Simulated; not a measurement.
# PbF2: 8 runs along one coordinate

System: PbF2 (Immm, 3 atoms in the cell).
Method: DFT PBEsol, scalar-relativistic, plane waves, PAW, no spin polarisation.

The 8 runs differ only in the geometry, by a strain of the cell at fixed fractional positions. Against run 5, the strain is εxx = −0.02 η, εxz = η and εzz = −0.02 η. The structure derives from an entry of the Crystallography Open Database.

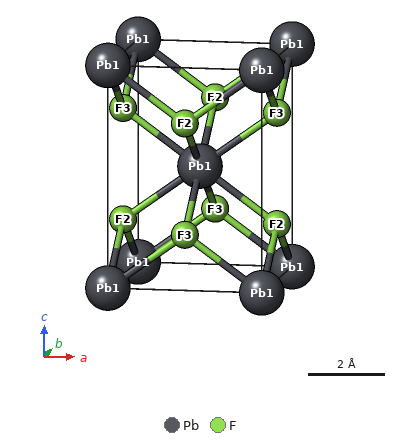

Figure 1. The structure of run 5 (ball-and-stick view of the cell 2 times as large as that of the calculation, set on its symmetry axes, seen slightly off an axis; atoms are numbered from 1 in the order of the input).

## Input of run 5
```yaml
crystal:
  lattice:
    - [0.0556846875, 2.96985, 2.96985]
    - [3.0255346875, 0.0, 3.0255346875]
    - [2.96985, 2.96985, 0.0556846875]
  atoms:
    - { symbol: Pb, position: [0.0, 0.0, 0.0] }
    - { symbol: F, position: [0.25, 0.25, 0.25] }
    - { symbol: F, position: [0.75, 0.75, 0.75] }
basis:
  ecutwfc: 420
kpoints:
  mp_grid: { grid: [8, 8, 8] }
hamiltonian:
  xc: pbesol
scf:
  occupations: { method: gaussian, width: 0.05 }
output:
  forces: true
  stress: true
  eigenvalues: true
```

Command:
```bash
dft run input.yaml --threads 1 --pin off --max-ram 1228MiB --backend cpu --events-out ev --progress --plain --runs-dir out
```

Lattice vectors (Å) and fractional positions of run 5:
```
   0.055685    2.969850    2.969850
   3.025535    0.000000    3.025535
   2.969850    2.969850    0.055685
Pb  0.000000  0.000000  0.000000
F   0.250000  0.250000  0.250000
F   0.750000  0.750000  0.750000
```

Run 2 differs from it as follows:
```diff
-    - [0.0556846875, 2.96985, 2.96985]
-    - [3.0255346875, 0.0, 3.0255346875]
-    - [2.96985, 2.96985, 0.0556846875]
+    - [-0.07424625, 2.96985, 2.96985]
+    - [2.89560375, 0.0, 2.89560375]
+    - [2.96985, 2.96985, -0.07424625]
```

## Results, with one run withheld

| run | strain parameter η (%) | free energy per atom, from the lowest run given (meV) | pressure (GPa) | gap on the mesh (eV) |
| --- | --- | --- | --- | --- |
| 1 | −6.8774 | 15.58 | −0.57 | 4.19 |
| 2 | −4.3765 | ? | ? | ? |
| 3 | −1.2504 | 0.00 | −1.50 | 4.31 |
| 4 | −0.6252 | 0.71 | −1.46 | 4.31 |
| 5 | 0.0000 | 1.94 | −1.39 | 4.29 |
| 6 | 1.2504 | 5.83 | −1.15 | 4.26 |
| 7 | 1.8757 | 8.56 | −0.99 | 4.24 |
| 8 | 2.5009 | 11.79 | −0.79 | 4.22 |

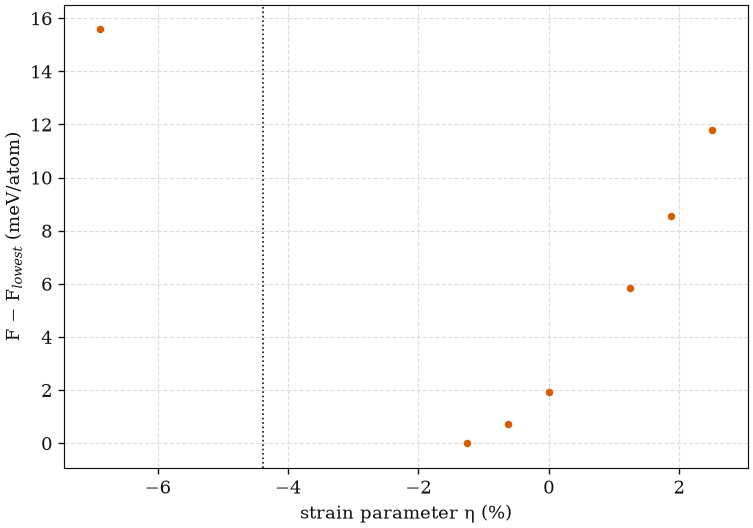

Figure 2. Free energy per atom of the runs given; the dotted line marks run 2.

What should run 2 give?

A cubic polynomial in the coordinate, fitted to the 7 runs given, misses them by at most 0.02 meV per atom. With x = η + 0.4466, it reads F = 1.0086 + 1.761 x + 0.63778 x² + 0.0018029 x³ (meV per atom). At run 2 it gives 3.83 meV per atom, and the run itself gives 3.63. The fit has its minimum at η = −1.8353 %. The gap on the mesh lies between 4.19 eV (run 1) and 4.31 eV (run 3); run 2 has 4.28 eV. These are gaps of this functional on this mesh, which can miss the band edges; they aren't the measured gap.

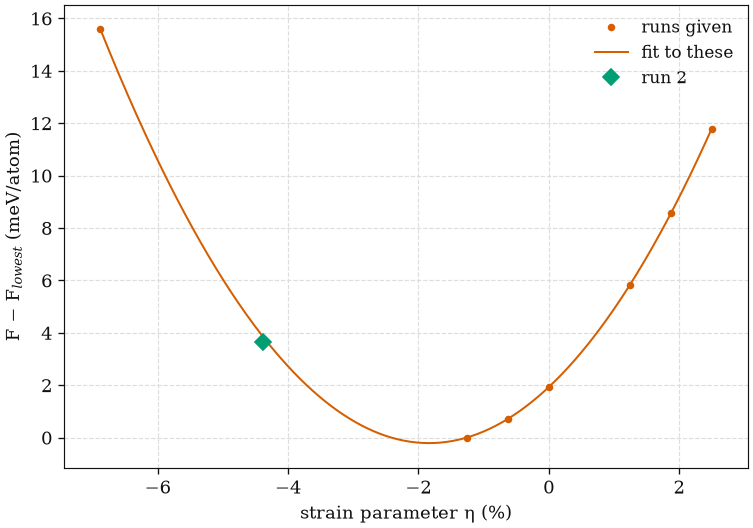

Figure 3. The fit and the withheld run.

## Output, shortened to warnings, some set-up lines, iterations and results (run 2)
```
Basis set: ecut = 420 eV, 997 PW (Γ), exchange–correlation on 60×60×60 points (8 copies of the dense FFT grid, shifted against one another)
Symmetry: 8 space group operations
k-points: 95 of 512
Initial density: superposition of atomic densities (neutral atoms: chi_scale 0, normalization atom), corrected by the library's trained network
[...]
SCF iter   1: F=—  HF=-13357.241084 eV  |F-HF|=—  |Δ(HF+E_count)|=         —  Δρ=1.45e-2  dr2=7.59e-2  ethr=1.77e-3  ⟨swp⟩=6.0  Hψ=8770  notcnv=0
SCF iter   2: F=—  HF=-13357.229411 eV  |F-HF|=—  |Δ(HF+E_count)|=   1.17e-2  Δρ=9.86e-3  dr2=3.23e-2  ethr=2.71e-4  ⟨swp⟩=2.3  Hψ=4221  notcnv=0
SCF iter   3: F=—  HF=-13357.220349 eV  |F-HF|=—  |Δ(HF+E_count)|=   9.06e-3  Δρ=5.42e-4  dr2=1.06e-4  ethr=1.15e-4  ⟨swp⟩=2.0  Hψ=2942  notcnv=0
SCF iter   4: F=—  HF=-13357.220374 eV  |F-HF|=—  |Δ(HF+E_count)|=   2.52e-5  Δρ=1.58e-4  dr2=5.92e-6  ethr=3.79e-7  ⟨swp⟩=2.0  Hψ=3046  notcnv=0
SCF iter   5: F=—  HF=-13357.220368 eV  |F-HF|=—  |Δ(HF+E_count)|=   6.46e-6  Δρ=5.83e-5  dr2=1.98e-6  ethr=2.11e-8  ⟨swp⟩=2.0  Hψ=2850  notcnv=0
SCF iter   6: F=-13357.220367 eV  HF=-13357.220367 eV  |F-HF|=6.37e-8  |Δ(HF+E_count)|=   8.77e-7  Δρ=1.27e-5  dr2=8.08e-8  ethr=3.57e-10  ⟨swp⟩=4.1  Hψ=8623  notcnv=0
SCF 1 converged in 6 iterations: F = -13357.220367 eV  dr2 = 8.08e-8
SCF converged after 6 iterations
Free energy (F): -13357.220367 eV
Harris-Foulkes:  -13357.220367 eV  (|F-HF|=6.37e-8)
Internal energy: -13357.220367 eV  (E = F + TS)
E sigma→0 (E₀):  -13357.220367 eV
Fermi energy:    6.959709 eV
--- Per-component energies (eV) ---
  E_band       = -127.993536
  E_kinetic    = 696.751484
  E_local      = -2259.869024  (includes V_loc(G=0)·N_el)
  E_nonlocal   = 499.776059
  E_hartree    = 865.029674
  E_xc         = -376.992881
  E_vxc        = -336.068847  (∫ρ·V_xc dr)
  E_paw        = -10638.019165  (= ΣΔE_a)
  E_vpaw       = -458.652991  (= ΣTr[D̂ρ^β])
  E_aug_tail   = 0.004062  (compensation charges beyond the density's cutoff)
  E_ewald      = -2144.047578
  E_core_change = 0.147002  (= ΣΔE_core)
  E_smearing   = -0.000000  (= −TS)
  E_closure    = 0.000000  (closes the sum)
  Σ components = -13357.220367   (vs F -13357.220367, Δ=0.00e0)
--- Forces (eV/Å), atoms counted from 1 ---
  atom   1  Pb    -0.00000000     0.00000000     0.00000000
  atom   2  F     -0.00000000     0.11321493    -0.00000000
  atom   3  F      0.00000000    -0.11321493     0.00000000
  max |Σ_I F_I| component: 1.73e-18 eV/Å
--- Stress (GPa, compression-positive) ---
       -1.286042       0.000000       1.465966
        0.000000      -1.275973      -0.000000
        1.465966      -0.000000      -1.286042
  P = ⅓ Tr σ = -1.2827 GPa (-12.827 kbar)
```

Notes: Spin–orbit coupling is left out, which matters for Pb.

Run times: 8 timed runs behind this (PBEsol single point; inputs of 3 atoms) needed 5.6 to 5.8 s of wall time each (median 5.7 s), on one thread (processor not recorded). The program was a development build.
